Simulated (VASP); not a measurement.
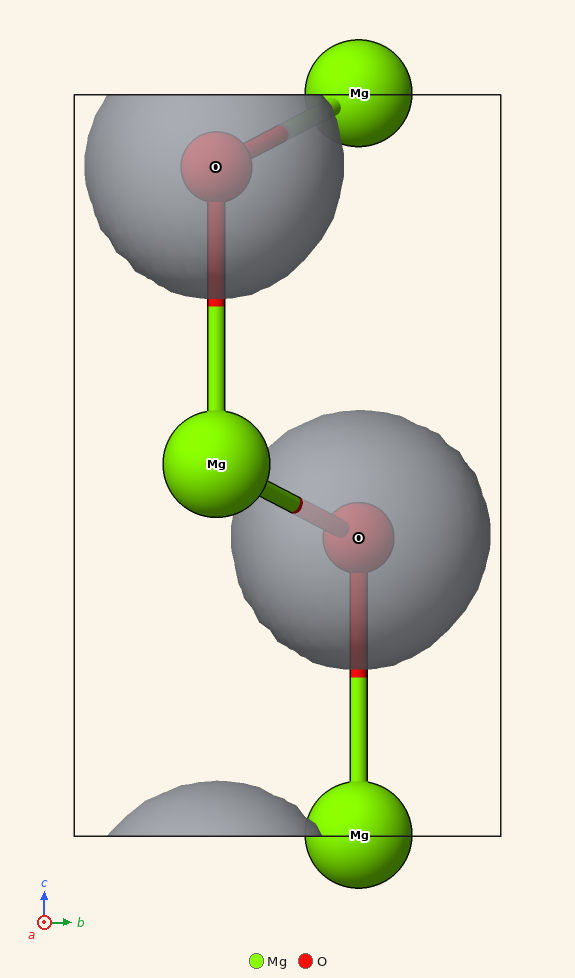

*MgO. Isosurface of the valence charge density (pseudo) at 0.6 e/Å³ (grey), seen along the a axis. Sticks mark near contacts.*

Space group P6₃mc; a cell that goes back to a database of computed crystals (as listed there, or changed since), not necessarily the ambient phase.

Level of theory: Kohn-Sham DFT of a periodic cell, PBEsol, VASP PAW PBE potentials, recommended in VASP 6.6.1.

**Which contacts does the surface bridge?**

At this value the density breaks into separate islands; it holds about 65 % of the electrons treated as valence. It bridges none of the near contacts. It is pinched off along the shortest Mg–O (1.97 Å) contacts. On the grid the lowest density along these lines, outside the cores, is 0.31 e/Å³ (Mg–O, 1.97 Å).

**Does the calculation give a band gap?**

It is gapped, with a Kohn–Sham gap of 3.3 eV at the computed k-points, an upper bound to the gap of this method.

Run time: the PBEsol single point behind this (4 atoms in its input) took 16 s of wall time on one MPI rank of Intel Xeon 6975P-C (Granite Rapids). Launch command: `mpirun -np 1 vasp_std > vasp.out`. The host was shared with other jobs, which can slow a run.
